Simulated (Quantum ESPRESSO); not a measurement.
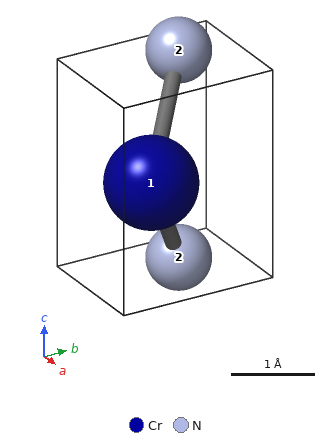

Fig. 1: The input geometry (ball-and-stick view of the cell of the calculation, seen slightly off an axis; atoms are numbered from 1 in the order of the input). An atom can appear more than once, as a periodic image. Near neighbours in the periodic cell (some may lie outside the picture): Cr has 6 N at 2.01 Å; N has 6 Cr at 2.01 Å.

# Relaxation of cell and atoms of CrN (part 1 of 2)

CrN (2 atoms in the cell), computed with Kohn-Sham DFT of a periodic cell, PBEsol, GBRV 1.5 PBEsol, spin-polarised (Quantum ESPRESSO 7.5).

The structure derives from a Materials Project entry.

## What the program printed
```
This program is part of the open-source Quantum ESPRESSO suite
     for quantum simulation of materials; please cite
         "P. Giannozzi et al., J. Phys.:Condens. Matter 21 395502 (2009);
         "P. Giannozzi et al., J. Phys.:Condens. Matter 29 465901 (2017);
         "P. Giannozzi et al., J. Chem. Phys. 152 154105 (2020);
          URL
     in publications or presentations arising from this work. More details at

     Message from routine setup:
     using ibrav=0 with symmetry is DISCOURAGED, use correct ibrav instead

     K-points division:     npool     =       2
     Subspace diagonalization in iterative solution of the eigenvalue problem:
     a serial algorithm will be used

     G-vector sticks info
     --------------------
     sticks:   dense  smooth     PW     G-vecs:    dense   smooth      PW
     Sum         733     367    121                15379     5465    1021

     Using Slab Decomposition

     bravais-lattice index     =            0
     lattice parameter (alat)  =       5.0489  a.u.
     unit-cell volume          =     107.5901 (a.u.)^3
     number of atoms/cell      =            2
     number of atomic types    =            2
     number of electrons       =        19.00
     number of Kohn-Sham states=           19
     kinetic-energy cutoff     =      52.0000  Ry
     charge density cutoff     =     414.0000  Ry
     scf convergence threshold =      4.0E-10
     mixing beta               =       0.3000
     number of iterations used =            8  plain     mixing
     energy convergence thresh.=      1.0E-05
     force convergence thresh. =      4.0E-04
     press convergence thresh. =      3.0E-01
     Exchange-correlation= SLA  PW   PSX  PSC
                           (   1   4  10   8   0   0   0)
     nstep                     =           40

     celldm(1)=   5.048943  celldm(2)=   0.000000  celldm(3)=   0.000000
     celldm(4)=   0.000000  celldm(5)=   0.000000  celldm(6)=   0.000000

     crystal axes: (cart. coord. in units of alat)
               a(1) = (   1.000000   0.000000   0.000000 )
               a(2) = (  -0.500000   0.866025   0.000000 )
               a(3) = (   0.000000   0.000000   0.965251 )

     reciprocal axes: (cart. coord. in units 2 pi/alat)
               b(1) = (  1.000000  0.577350 -0.000000 )
               b(2) = (  0.000000  1.154701  0.000000 )
               b(3) = (  0.000000 -0.000000  1.036000 )

     PseudoPot. # 1 for Cr read from file:
     cr_pbesol_v1.5.uspp.F.UPF
     Pseudo is Ultrasoft + core correction, Zval = 14.0
     Generated by new atomic code, or converted to UPF format
     Using radial grid of  857 points,  6 beta functions with:
                l(1) =   0
                l(2) =   0
                l(3) =   1
                l(4) =   1
                l(5) =   2
                l(6) =   2
     Q(r) pseudized with  8 coefficients,  rinner =    0.950   0.950   0.950
                                                       0.950   0.950

     PseudoPot. # 2 for N  read from file:
     n_pbesol_v1.2.uspp.F.UPF
     Pseudo is Ultrasoft + core correction, Zval =  5.0
     Generated by new atomic code, or converted to UPF format
     Using radial grid of  729 points,  4 beta functions with:
                l(1) =   0
                l(2) =   0
                l(3) =   1
                l(4) =   1
     Q(r) pseudized with  8 coefficients,  rinner =    0.900   0.900   0.900

     atomic species   valence    mass     pseudopotential
     Cr               14.00    51.99610     Cr( 1.00)
     N                 5.00    14.00700     N ( 1.00)

     Starting magnetic structure
     atomic species   magnetization
     Cr              0.214
     N               0.000

     12 Sym. Ops. (no inversion) found

   Cartesian axes

     site n.     atom                  positions (alat units)
         1        Cr     tau(   1) = (   0.5000000   0.2886751   0.4826254  )
         2        N      tau(   2) = (  -0.0000000   0.5773503   0.0000000  )

     number of k points=    96  Fermi-Dirac smearing, width (Ry)=  0.0037
                       cart. coord. in units 2pi/alat
        k(    1) = (   0.0000000   0.0000000   0.0000000), wk =   0.0008264
        k(    2) = (   0.0000000   0.0000000   0.1036000), wk =   0.0016529
        k(    3) = (   0.0000000   0.0000000   0.2072000), wk =   0.0016529
        k(    4) = (   0.0000000   0.0000000   0.3108001), wk =   0.0016529
        k(    5) = (   0.0000000   0.0000000   0.4144001), wk =   0.0016529
        k(    6) = (   0.0000000   0.0000000  -0.5180001), wk =   0.0008264
        k(    7) = (   0.0000000   0.1049728   0.0000000), wk =   0.0049587
        k(    8) = (   0.0000000   0.1049728   0.1036000), wk =   0.0099174
        k(    9) = (   0.0000000   0.1049728   0.2072000), wk =   0.0099174
        k(   10) = (   0.0000000   0.1049728   0.3108001), wk =   0.0099174
        k(   11) = (   0.0000000   0.1049728   0.4144001), wk =   0.0099174
        k(   12) = (   0.0000000   0.1049728  -0.5180001), wk =   0.0049587
        k(   13) = (   0.0000000   0.2099456   0.0000000), wk =   0.0049587
        k(   14) = (   0.0000000   0.2099456   0.1036000), wk =   0.0099174
        k(   15) = (   0.0000000   0.2099456   0.2072000), wk =   0.0099174
        k(   16) = (   0.0000000   0.2099456   0.3108001), wk =   0.0099174
        k(   17) = (   0.0000000   0.2099456   0.4144001), wk =   0.0099174
        k(   18) = (   0.0000000   0.2099456  -0.5180001), wk =   0.0049587
        k(   19) = (   0.0000000   0.3149183   0.0000000), wk =   0.0049587
        k(   20) = (   0.0000000   0.3149183   0.1036000), wk =   0.0099174
        k(   21) = (   0.0000000   0.3149183   0.2072000), wk =   0.0099174
        k(   22) = (   0.0000000   0.3149183   0.3108001), wk =   0.0099174
        k(   23) = (   0.0000000   0.3149183   0.4144001), wk =   0.0099174
        k(   24) = (   0.0000000   0.3149183  -0.5180001), wk =   0.0049587
        k(   25) = (   0.0000000   0.4198911   0.0000000), wk =   0.0049587
        k(   26) = (   0.0000000   0.4198911   0.1036000), wk =   0.0099174
        k(   27) = (   0.0000000   0.4198911   0.2072000), wk =   0.0099174
        k(   28) = (   0.0000000   0.4198911   0.3108001), wk =   0.0099174
        k(   29) = (   0.0000000   0.4198911   0.4144001), wk =   0.0099174
        k(   30) = (   0.0000000   0.4198911  -0.5180001), wk =   0.0049587
        k(   31) = (   0.0000000   0.5248639   0.0000000), wk =   0.0049587
        k(   32) = (   0.0000000   0.5248639   0.1036000), wk =   0.0099174
        k(   33) = (   0.0000000   0.5248639   0.2072000), wk =   0.0099174
        k(   34) = (   0.0000000   0.5248639   0.3108001), wk =   0.0099174
        k(   35) = (   0.0000000   0.5248639   0.4144001), wk =   0.0099174
        k(   36) = (   0.0000000   0.5248639  -0.5180001), wk =   0.0049587
        k(   37) = (   0.0909091   0.1574592   0.0000000), wk =   0.0049587
        k(   38) = (   0.0909091   0.1574592   0.1036000), wk =   0.0099174
        k(   39) = (   0.0909091   0.1574592   0.2072000), wk =   0.0099174
        k(   40) = (   0.0909091   0.1574592   0.3108001), wk =   0.0099174
        k(   41) = (   0.0909091   0.1574592   0.4144001), wk =   0.0099174
        k(   42) = (   0.0909091   0.1574592  -0.5180001), wk =   0.0049587
        k(   43) = (   0.0909091   0.2624319   0.0000000), wk =   0.0099174
        k(   44) = (   0.0909091   0.2624319   0.1036000), wk =   0.0198347
        k(   45) = (   0.0909091   0.2624319   0.2072000), wk =   0.0198347
        k(   46) = (   0.0909091   0.2624319   0.3108001), wk =   0.0198347
        k(   47) = (   0.0909091   0.2624319   0.4144001), wk =   0.0198347
        k(   48) = (   0.0909091   0.2624319  -0.5180001), wk =   0.0099174
        k(   49) = (   0.0909091   0.3674047   0.0000000), wk =   0.0099174
        k(   50) = (   0.0909091   0.3674047   0.1036000), wk =   0.0198347
        k(   51) = (   0.0909091   0.3674047   0.2072000), wk =   0.0198347
        k(   52) = (   0.0909091   0.3674047   0.3108001), wk =   0.0198347
        k(   53) = (   0.0909091   0.3674047   0.4144001), wk =   0.0198347
        k(   54) = (   0.0909091   0.3674047  -0.5180001), wk =   0.0099174
        k(   55) = (   0.0909091   0.4723775   0.0000000), wk =   0.0099174
        k(   56) = (   0.0909091   0.4723775   0.1036000), wk =   0.0198347
        k(   57) = (   0.0909091   0.4723775   0.2072000), wk =   0.0198347
        k(   58) = (   0.0909091   0.4723775   0.3108001), wk =   0.0198347
        k(   59) = (   0.0909091   0.4723775   0.4144001), wk =   0.0198347
        k(   60) = (   0.0909091   0.4723775  -0.5180001), wk =   0.0099174
        k(   61) = (   0.0909091   0.5773503   0.0000000), wk =   0.0049587
        k(   62) = (   0.0909091   0.5773503   0.1036000), wk =   0.0099174
        k(   63) = (   0.0909091   0.5773503   0.2072000), wk =   0.0099174
        k(   64) = (   0.0909091   0.5773503   0.3108001), wk =   0.0099174
        k(   65) = (   0.0909091   0.5773503   0.4144001), wk =   0.0099174
        k(   66) = (   0.0909091   0.5773503  -0.5180001), wk =   0.0049587
        k(   67) = (   0.1818182   0.3149183   0.0000000), wk =   0.0049587
        k(   68) = (   0.1818182   0.3149183   0.1036000), wk =   0.0099174
        k(   69) = (   0.1818182   0.3149183   0.2072000), wk =   0.0099174
        k(   70) = (   0.1818182   0.3149183   0.3108001), wk =   0.0099174
        k(   71) = (   0.1818182   0.3149183   0.4144001), wk =   0.0099174
        k(   72) = (   0.1818182   0.3149183  -0.5180001), wk =   0.0049587
        k(   73) = (   0.1818182   0.4198911   0.0000000), wk =   0.0099174
        k(   74) = (   0.1818182   0.4198911   0.1036000), wk =   0.0198347
        k(   75) = (   0.1818182   0.4198911   0.2072000), wk =   0.0198347
        k(   76) = (   0.1818182   0.4198911   0.3108001), wk =   0.0198347
        k(   77) = (   0.1818182   0.4198911   0.4144001), wk =   0.0198347
        k(   78) = (   0.1818182   0.4198911  -0.5180001), wk =   0.0099174
        k(   79) = (   0.1818182   0.5248639   0.0000000), wk =   0.0099174
        k(   80) = (   0.1818182   0.5248639   0.1036000), wk =   0.0198347
        k(   81) = (   0.1818182   0.5248639   0.2072000), wk =   0.0198347
        k(   82) = (   0.1818182   0.5248639   0.3108001), wk =   0.0198347
        k(   83) = (   0.1818182   0.5248639   0.4144001), wk =   0.0198347
        k(   84) = (   0.1818182   0.5248639  -0.5180001), wk =   0.0099174
        k(   85) = (   0.2727273   0.4723775   0.0000000), wk =   0.0049587
        k(   86) = (   0.2727273   0.4723775   0.1036000), wk =   0.0099174
        k(   87) = (   0.2727273   0.4723775   0.2072000), wk =   0.0099174
        k(   88) = (   0.2727273   0.4723775   0.3108001), wk =   0.0099174
        k(   89) = (   0.2727273   0.4723775   0.4144001), wk =   0.0099174
        k(   90) = (   0.2727273   0.4723775  -0.5180001), wk =   0.0049587
        k(   91) = (   0.2727273   0.5773503   0.0000000), wk =   0.0049587
        k(   92) = (   0.2727273   0.5773503   0.1036000), wk =   0.0099174
        k(   93) = (   0.2727273   0.5773503   0.2072000), wk =   0.0099174
        k(   94) = (   0.2727273   0.5773503   0.3108001), wk =   0.0099174
        k(   95) = (   0.2727273   0.5773503   0.4144001), wk =   0.0099174
        k(   96) = (   0.2727273   0.5773503  -0.5180001), wk =   0.0049587

     Dense  grid:    15379 G-vectors     FFT dimensions: (  36,  36,  32)

     Smooth grid:     5465 G-vectors     FFT dimensions: (  24,  24,  24)

     Check: negative core charge=   -0.000004
     Generating pointlists ...
     new r_m :   0.3104 (alat units)  1.5672 (a.u.) for type    1
     new r_m :   0.3104 (alat units)  1.5672 (a.u.) for type    2

     Initial potential from superposition of free atoms

     starting charge      18.0000, renormalised to      19.0000

     negative rho (up, down):  4.681E-04 3.014E-04
     Starting wfcs are   14 randomized atomic wfcs +    5 random wfcs

     Self-consistent Calculation

     iteration #  1     ecut=    52.00 Ry     beta= 0.30
     Davidson diagonalization with overlap
     ethr =  1.00E-02,  avg # of iterations =  5.0

     negative rho (up, down):  4.802E-04 4.631E-04

     total energy              =    -195.08466863 Ry
     estimated scf accuracy    <       2.14280654 Ry

     total magnetization       =     1.00 Bohr mag/cell
     absolute magnetization    =     1.08 Bohr mag/cell

     iteration #  2     ecut=    52.00 Ry     beta= 0.30
     Davidson diagonalization with overlap
     ethr =  1.00E-02,  avg # of iterations =  1.7

     negative rho (up, down):  3.772E-04 4.825E-04

     total energy              =    -195.48314153 Ry
     estimated scf accuracy    <       0.46172161 Ry

     total magnetization       =     0.97 Bohr mag/cell
     absolute magnetization    =     1.45 Bohr mag/cell

     iteration #  3     ecut=    52.00 Ry     beta= 0.30
     Davidson diagonalization with overlap
     ethr =  2.43E-03,  avg # of iterations =  1.0

     negative rho (up, down):  2.565E-04 9.538E-04

     total energy              =    -195.56081338 Ry
     estimated scf accuracy    <       0.06840423 Ry

     total magnetization       =     0.93 Bohr mag/cell
     absolute magnetization    =     1.21 Bohr mag/cell

     iteration #  4     ecut=    52.00 Ry     beta= 0.30
     Davidson diagonalization with overlap
     ethr =  3.60E-04,  avg # of iterations =  2.2

     negative rho (up, down):  2.095E-04 8.191E-04

     total energy              =    -195.57062322 Ry
     estimated scf accuracy    <       0.04714671 Ry

     total magnetization       =     0.77 Bohr mag/cell
     absolute magnetization    =     1.07 Bohr mag/cell

     iteration #  5     ecut=    52.00 Ry     beta= 0.30
     Davidson diagonalization with overlap
     ethr =  2.48E-04,  avg # of iterations =  1.2

     negative rho (up, down):  1.860E-04 7.324E-04

     total energy              =    -195.58129035 Ry
     estimated scf accuracy    <       0.01583204 Ry

     total magnetization       =     0.67 Bohr mag/cell
     absolute magnetization    =     0.89 Bohr mag/cell

     iteration #  6     ecut=    52.00 Ry     beta= 0.30
     Davidson diagonalization with overlap
     ethr =  8.33E-05,  avg # of iterations =  1.3

     negative rho (up, down):  1.344E-04 1.181E-03
```

The PBEsol cell relaxation behind this (2 atoms in its input) took 2.1 min on 2 MPI ranks of Intel Xeon at 2.7 GHz. The command was `OMP_NUM_THREADS=1 mpirun -n 2 pw.x -nk 2 -in pw.in > pw.out`. The host was shared with other jobs.
